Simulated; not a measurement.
**Run report: BN, molecular dynamics (part 2 of 2)**

Continued. System: BN (F-43m, 24 atoms in the cell). Method: DFT, PBEsol, plane waves, PAW, no spin polarisation; cutoff 420 eV, 4×4×2 k-mesh, Fermi–Dirac smearing of 0.112 eV. The structure derives from an entry of the Crystallography Open Database. The geometry comes from this level: r2SCAN. It belongs to a series of runs on one base structure; here: NVT, Langevin thermostat at 1300 K.

Geometry of the input (Å; fractional positions):
```
0.0000  3.6096  3.6096
3.6096  0.0000  3.6096
5.4145  5.4145  0.0000
B  0.0000  0.0000  0.0000
N  0.1250  0.1250  0.0833
B  -0.0000  0.0000  0.3333
N  0.1250  0.1250  0.4167
B  -0.0000  0.0000  0.6667
N  0.1250  0.1250  0.7500
B  0.0000  0.5000  -0.0000
N  0.1250  0.6250  0.0833
B  0.0000  0.5000  0.3333
N  0.1250  0.6250  0.4167
B  0.0000  0.5000  0.6667
N  0.1250  0.6250  0.7500
B  0.5000  0.0000  -0.0000
N  0.6250  0.1250  0.0833
B  0.5000  0.0000  0.3333
N  0.6250  0.1250  0.4167
B  0.5000  0.0000  0.6667
N  0.6250  0.1250  0.7500
B  0.5000  0.5000  -0.0000
N  0.6250  0.6250  0.0833
B  0.5000  0.5000  0.3333
N  0.6250  0.6250  0.4167
B  0.5000  0.5000  0.6667
N  0.6250  0.6250  0.7500
```

**Output, continued**
```
md step    38: t =    57.00 fs  T =   874.8 K  F+E_penalty+E_count = -6402.57935635 eV  E_kin = 2.713723 eV  (6 SCF iters)
SCF 40 converged in 5 iterations: F = -6402.530988 eV  dr2 = 1.96e-8
md step    39: t =    58.50 fs  T =   822.9 K  F+E_penalty+E_count = -6402.53098762 eV  E_kin = 2.552773 eV  (5 SCF iters)
iter 1 solved again at ethr=5.98e-5 eV; its pass at ethr=3.10e-3 eV (dr2=5.74e-2 eV) is discarded
SCF iter   1: F=—  HF=-6402.445257 eV  |F-HF|=—  |Δ(HF+E_count)|=         —  Δρ=7.50e-3  dr2=6.13e-2  ethr=5.98e-5  ⟨swp⟩=4.3  Hψ=8404  notcnv=0
preconditioner: auto → Resta (q_TF=auto, 2.559 Å⁻¹)  ε∞=4.1  [insulator: Δε(μ)=3.773 eV  Ē_g=17.379 eV  σ=0.112 eV  W_gap=1.00  n_scr=40 (ndim 8)  ℏωp=30.6 eV  f_vac=0.000  D(μ)=0.00/eV (n_scr^D=0)  ε∞_Penn≈4.1]
SCF iter   2: F=—  HF=-6402.428139 eV  |F-HF|=—  |Δ(HF+E_count)|=   1.71e-2  Δρ=3.64e-3  dr2=1.32e-2  ethr=5.98e-5  ⟨swp⟩=2.0  Hψ=2167  notcnv=0
SCF iter   3: F=—  HF=-6402.423595 eV  |F-HF|=—  |Δ(HF+E_count)|=   4.54e-3  Δρ=6.88e-4  dr2=4.05e-4  ethr=1.38e-5  ⟨swp⟩=2.0  Hψ=2065  notcnv=0
SCF iter   4: F=—  HF=-6402.423501 eV  |F-HF|=—  |Δ(HF+E_count)|=   9.43e-5  Δρ=1.72e-4  dr2=2.75e-5  ethr=4.22e-7  ⟨swp⟩=2.0  Hψ=2155  notcnv=0
SCF iter   5: F=—  HF=-6402.423491 eV  |F-HF|=—  |Δ(HF+E_count)|=   1.02e-5  Δρ=2.93e-5  dr2=1.11e-6  ethr=2.87e-8  ⟨swp⟩=2.4  Hψ=2362  notcnv=0
SCF iter   6: F=—  HF=-6402.423404 eV  |F-HF|=—  |Δ(HF+E_count)|=   8.65e-5  Δρ=1.25e-5  dr2=1.74e-7  ethr=1.15e-9  ⟨swp⟩=2.0  Hψ=2163  notcnv=0
SCF iter   7: F=-6402.423404 eV  HF=-6402.423404 eV  |F-HF|=1.10e-9  |Δ(HF+E_count)|=   4.38e-8  Δρ=2.04e-6  dr2=3.98e-9  ethr=2.50e-11  ⟨swp⟩=3.0  Hψ=5098  notcnv=0
SCF 41 converged in 7 iterations: F = -6402.423404 eV  dr2 = 3.98e-9
  greatest PAW one-centre occupation: 0.789 electrons in one spin orbital (limit 2), on the N atom at site 7 (counted from 0), in its partial waves of l = 0
md step    40: t =    60.00 fs  T =   835.6 K  F+E_penalty+E_count = -6402.42340399 eV  E_kin = 2.592301 eV  (7 SCF iters)
```

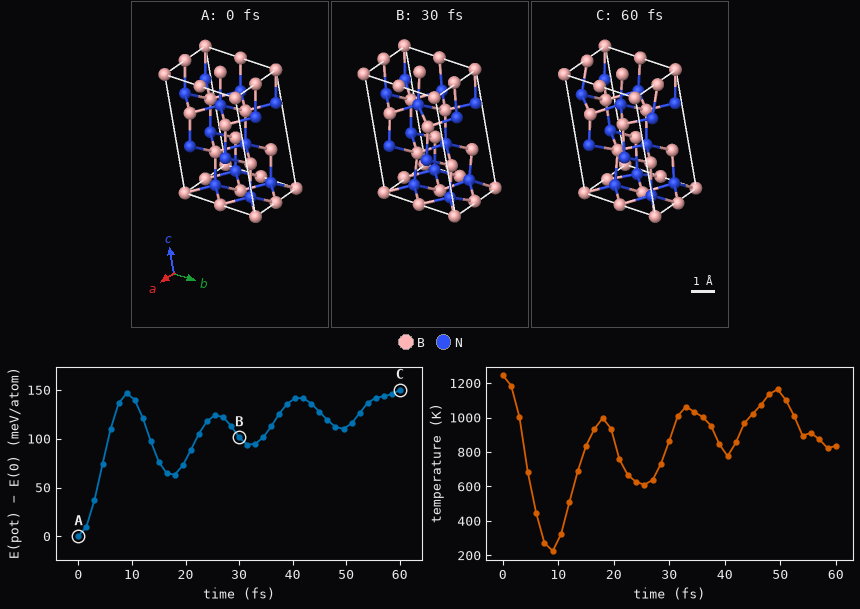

Fig. 1: Frames of the molecular dynamics (ball-and-stick, reduced simulation cell, seen slightly off an axis) above the curves, on which the letters mark them. The trajectory kept here has 41 frames over 60 fs. The temperature starts at 1246 K, ranges from 226 to 1246 K and averages 963 K over the second half. The potential energy ends 150.1 meV/atom above its first value. With the common drift removed, the root-mean-square displacement is 0.12 Å, and B17 has moved furthest (0.22 Å).

```
SCF converged after 7 iterations
Free energy (F): -6402.423404 eV
Harris-Foulkes:  -6402.423404 eV  (|F-HF|=1.10e-9)
Internal energy: -6402.423404 eV  (E = F + TS)
E sigma→0 (E₀):  -6402.423404 eV
Entropy (-TS):   -0.000000 eV (-0.000 meV/atom)
Fermi energy:    13.327976 eV
--- Per-component energies (eV) ---
  E_band       = 317.838498
  E_kinetic    = 2223.847705
  E_local      = -2098.256987  (includes V_loc(G=0)·N_el)
  E_nonlocal   = 683.014724
  E_hartree    = 584.845977
  E_xc         = -1112.802583
  E_vxc        = -1389.228806  (∫ρ·V_xc dr)
  E_paw        = -2383.017519  (= ΣΔE_a)
  E_vpaw       = -271.232433  (= ΣTr[D̂ρ^β])
  E_aug_tail   = 0.001176  (compensation charges beyond the density's cutoff)
  E_ewald      = -4300.569614
  E_core_change = 0.513717  (= ΣΔE_core)
  E_smearing   = -0.000000  (= −TS)
  E_closure    = 0.000000  (closes the sum)
  Σ components = -6402.423404   (vs F -6402.423404, Δ=0.00e0)
--- Forces (eV/Å), atoms counted from 1 ---
  atom   1  B      1.23050839     0.58728085     1.97764798
  atom   2  N      1.63557336    -0.38500251     0.73172477
  atom   3  B     -3.26414839    -2.87625092    -1.64505662
  atom   4  N      0.86122610     2.98627039    -0.21476379
  atom   5  B     -1.29319259     1.11213426    -0.41284493
  atom   6  N      0.95922455    -1.83346815    -1.31058570
  atom   7  B      1.18532253    -1.97879923    -2.71076203
  atom   8  N     -1.87525252    -1.28763003    -2.28947922
  atom   9  B     -0.51587989     1.73999056    -0.57302172
  atom  10  N      0.27508754    -1.91120469     3.67234136
  atom  11  B      0.06926815     3.48142401    -1.82773277
  atom  12  N     -2.37427597     0.58096220     1.87260016
  atom  13  B      1.52026991    -2.48019707     0.73342977
  atom  14  N     -1.92734537     0.92946556     0.62857568
  atom  15  B      0.18965083    -2.58307644     0.42330928
  atom  16  N     -2.71387534    -0.21918401     1.56525778
  atom  17  B      2.88191282     2.75485829     0.85096111
  atom  18  N     -0.56340881     2.70986476     0.44474886
  atom  19  B     -1.47726299     1.12884266    -0.54359742
  atom  20  N      0.87661325     3.27308312    -3.26989816
  atom  21  B     -0.72025621    -0.22418292     0.20092899
  atom  22  N      0.48823247    -1.63697138     0.84944811
  atom  23  B      0.74988156    -1.13946938     1.01386056
  atom  24  N      3.80213002    -2.72873978    -0.16709053
  max |Σ_I F_I| component: 3.39e-6 eV/Å
--- MD trajectory: 40 steps, t = 0.0 → 60.0 fs ---
  final state: T = 835.6 K   F+E_penalty+E_count = -6402.42340399 eV   E_kin = 2.592301 eV
```

**Trajectory as extended XYZ (Å, eV, eV/Å), 4 of the 41 frames kept, from step=0 to step=40**
```
24
Lattice="0.0000 3.6096 3.6096 3.6096 0.0000 3.6096 5.4145 5.4145 0.0000" Properties=species:S:1:pos:R:3:forces:R:3 step=0 time_fs=0.0 energy=-6406.02545 temperature=1245.8
B     0.0000    0.0000    0.0000    0.0001   0.0001   0.0017
N     0.9024    0.9024    0.9024   -0.0001  -0.0001  -0.0017
B     1.8048    1.8048    0.0000    0.0001   0.0001   0.0017
N     2.7072    2.7072    0.9024   -0.0001  -0.0001  -0.0017
B     3.6096    3.6096    0.0000    0.0001   0.0001   0.0017
N     4.5121    4.5121    0.9024   -0.0001  -0.0001  -0.0017
B     1.8048    0.0000    1.8048    0.0001   0.0001   0.0017
N     2.7072    0.9024    2.7072   -0.0001  -0.0001  -0.0017
B     3.6096    1.8048    1.8048    0.0001   0.0001   0.0017
N     4.5121    2.7072    2.7072   -0.0001  -0.0001  -0.0017
B     5.4145    3.6096    1.8048    0.0002   0.0001   0.0017
N     6.3169    4.5121    2.7072   -0.0001  -0.0001  -0.0017
B     0.0000    1.8048    1.8048    0.0001   0.0001   0.0017
N     0.9024    2.7072    2.7072   -0.0001  -0.0001  -0.0017
B     1.8048    3.6096    1.8048    0.0001   0.0001   0.0017
N     2.7072    4.5121    2.7072   -0.0001  -0.0001  -0.0017
B     3.6096    5.4145    1.8048    0.0001   0.0001   0.0018
N     4.5121    6.3169    2.7072   -0.0001  -0.0001  -0.0017
B     1.8048    1.8048    3.6096    0.0001   0.0001   0.0017
N     2.7072    2.7072    4.5121   -0.0001  -0.0001  -0.0017
B     3.6096    3.6096    3.6096    0.0001   0.0001   0.0017
N     4.5121    4.5121    4.5121   -0.0001  -0.0001  -0.0017
B     5.4145    5.4145    3.6096    0.0001   0.0001   0.0017
N     6.3169    6.3169    4.5121   -0.0001  -0.0001  -0.0017
24
Lattice="0.0000 3.6096 3.6096 3.6096 0.0000 3.6096 5.4145 5.4145 0.0000" Properties=species:S:1:pos:R:3:forces:R:3 step=13 time_fs=19.5 energy=-6404.28141 temperature=935.7
B    -0.0515   -0.0361   -0.0177    0.7792   2.3901  -0.2546
N     0.8777    0.9368    0.8355    0.5370  -0.8950   0.9939
B     1.8785    1.8413   -0.0014   -1.9297  -0.8396  -0.8391
N     2.6458    2.7370    0.9569    2.2555  -0.5325  -1.3862
B     3.6366    3.6084    0.0632   -1.0875   0.7653  -0.5550
N     4.4833    4.6326    0.9268    0.5064  -3.0425  -0.5068
B     1.8115   -0.0227    1.6901   -0.5911   0.1796   0.8867
N     2.6653    0.8746    2.6182    0.8176  -0.1216   1.1304
B     3.6162    1.7875    1.7633   -0.3395   0.6519   0.8712
N     4.5651    2.7460    2.5950   -1.2995  -1.4369   3.1066
B     5.4423    3.6436    1.7958   -1.0874   0.3500  -0.1729
N     6.3365    4.4619    2.6574    0.9175   2.0819   1.6450
B    -0.0273    1.8305    1.8500    1.0489  -1.6722  -1.0409
N     0.8833    2.7049    2.7421   -0.1551  -0.7167  -0.1531
B     1.7808    3.5818    1.8502    0.2924   1.7469   0.0892
N     2.7631    4.5140    2.7166   -1.0417  -0.6316   0.8740
B     3.6022    5.4660    1.8542    0.2666  -1.2260   0.3448
N     4.5282    6.2666    2.8067   -0.1764   2.6669  -1.4092
B     1.8206    1.7576    3.5993   -0.6843  -0.2566  -0.3409
N     2.7513    2.6237    4.4393   -0.8091   1.6302   1.2227
B     3.6753    3.5436    3.5789   -0.2639   1.5099  -0.2439
N     4.5244    4.5277    4.5434    0.1190  -1.7847  -1.1448
B     5.4547    5.4401    3.6427   -0.2095  -2.0405   0.1342
N     6.2783    6.2982    4.6057    2.1344   1.2239  -3.2512
24
Lattice="0.0000 3.6096 3.6096 3.6096 0.0000 3.6096 5.4145 5.4145 0.0000" Properties=species:S:1:pos:R:3:forces:R:3 step=27 time_fs=40.5 energy=-6402.62413 temperature=776.0
B     0.0558    0.1208   -0.0669   -2.4522  -3.1983  -0.2662
N     0.9038    0.9183    0.9305   -0.3833  -0.0345  -2.3626
B     1.7624    1.7342   -0.0203    1.6379   2.4963   1.6306
N     2.8400    2.7711    0.8513   -2.9150  -1.7286   1.3915
B     3.5297    3.7085   -0.0878    2.3872  -1.6924  -0.2599
N     4.4998    4.4654    0.7886    0.3892   3.0809   2.4329
B     1.7768    0.0493    1.7463    1.3843  -0.9247   1.4005
N     2.6686    0.9197    2.6600    1.5889   1.7760   0.1000
B     3.7013    1.8766    1.8118   -1.5324  -0.8822  -0.1525
N     4.5151    2.7065    2.8721   -0.1197   0.9056  -5.1671
B     5.3764    3.6780    1.7446    1.0149  -1.6054   0.2769
N     6.2608    4.6122    2.6556    0.3690  -2.4798  -1.2396
B     0.0226    1.7428    1.7535   -2.7350   3.2994   1.4607
N     0.8616    2.6993    2.6584    1.0605   0.8780  -0.5373
B     1.8837    3.5895    1.7659   -1.7823  -0.8279   0.1392
N     2.5973    4.4770    2.7393    3.8015   1.1930  -1.7646
B     3.6113    5.4493    1.7793   -0.1872  -0.3531  -0.5375
N     4.4421    6.3856    2.6469    1.2540  -2.1197   0.2436
B     1.7275    1.8478    3.5434    2.3978  -0.0817   0.3410
N     2.6746    2.7995    4.4642   -0.3372  -2.7814   0.7526
B     3.5907    3.6481    3.6391   -0.4824  -0.6011   0.1438
N     4.5248    4.4727    4.5288    0.8202   2.0043  -0.2191
B     5.4198    5.3175    3.6064   -1.0958   4.1332   0.2281
N     6.4065    6.3207    4.4338   -4.0830  -0.4560   1.9651
24
Lattice="0.0000 3.6096 3.6096 3.6096 0.0000 3.6096 5.4145 5.4145 0.0000" Properties=species:S:1:pos:R:3:forces:R:3 step=40 time_fs=60.0 energy=-6402.42340 temperature=835.6
B    -0.0033   -0.0244   -0.0864    1.2305   0.5873   1.9776
N     0.8673    0.9661    0.8366    1.6356  -0.3850   0.7317
B     1.9100    1.8920   -0.0191   -3.2641  -2.8763  -1.6451
N     2.7336    2.6413    0.8816    0.8612   2.9863  -0.2148
B     3.6880    3.5167   -0.0727   -1.2932   1.1121  -0.4128
N     4.4648    4.5369    0.8251    0.9592  -1.8335  -1.3106
B     1.7373    0.1366    1.8903    1.1853  -1.9788  -2.7108
N     2.7688    0.9693    2.7784   -1.8753  -1.2876  -2.2895
B     3.6384    1.7533    1.7926   -0.5159   1.7400  -0.5730
N     4.5066    2.7567    2.5821    0.2751  -1.9112   3.6723
B     5.3969    3.5602    1.7798    0.0693   3.4814  -1.8277
N     6.3745    4.4726    2.6252   -2.3743   0.5810   1.8726
B    -0.0409    1.8842    1.7381    1.5203  -2.4802   0.7334
N     0.9762    2.7174    2.6326   -1.9273   0.9295   0.6286
B     1.8059    3.7003    1.7201    0.1897  -2.5831   0.4233
N     2.7570    4.5202    2.5973   -2.7139  -0.2192   1.5653
B     3.4570    5.3337    1.6068    2.8819   2.7549   0.8510
N     4.4829    6.2127    2.5438   -0.5634   2.7099   0.4447
B     1.8355    1.8218    3.6406   -1.4773   1.1288  -0.5436
N     2.6361    2.7041    4.6003    0.8766   3.2731  -3.2699
B     3.6223    3.6197    3.5369   -0.7203  -0.2242   0.2009
N     4.4927    4.5525    4.4098    0.4882  -1.6370   0.8494
B     5.3538    5.4336    3.4429    0.7499  -1.1395   1.0139
N     6.1390    6.3864    4.3854    3.8021  -2.7287  -0.1671
```

**Key numbers**

- outcome: finished
- mean temperature over the second half: 963 K
- trajectory: 40 steps, 60 fs
- ensemble: nvt_langevin
- temperature in the input: 1300 K
- time step: 1.5 fs
- space group of the start (tolerance 0.01 Å): F-43m (216)
- electrons treated: 96
- potential energy (free energy of the electrons) (last step): −6402.4234 eV
- Fermi energy (last step): 13.328 eV
- largest force (length of the vector) (last step): 4.709 eV/Å
- hardware: 4 threads of Arm Neoverse V1, 112 GiB of memory available, shared host
- wall time: 2.4 min (CPU time 9.2 min)
- peak memory: 0.65 GiB

**Notes**

The k-point mesh may be coarse for a cell of this size, so the results may not be converged. So short a trajectory is not equilibrated. The logged temperature at the start can lie below the typed one, since it is counted over all degrees of freedom.
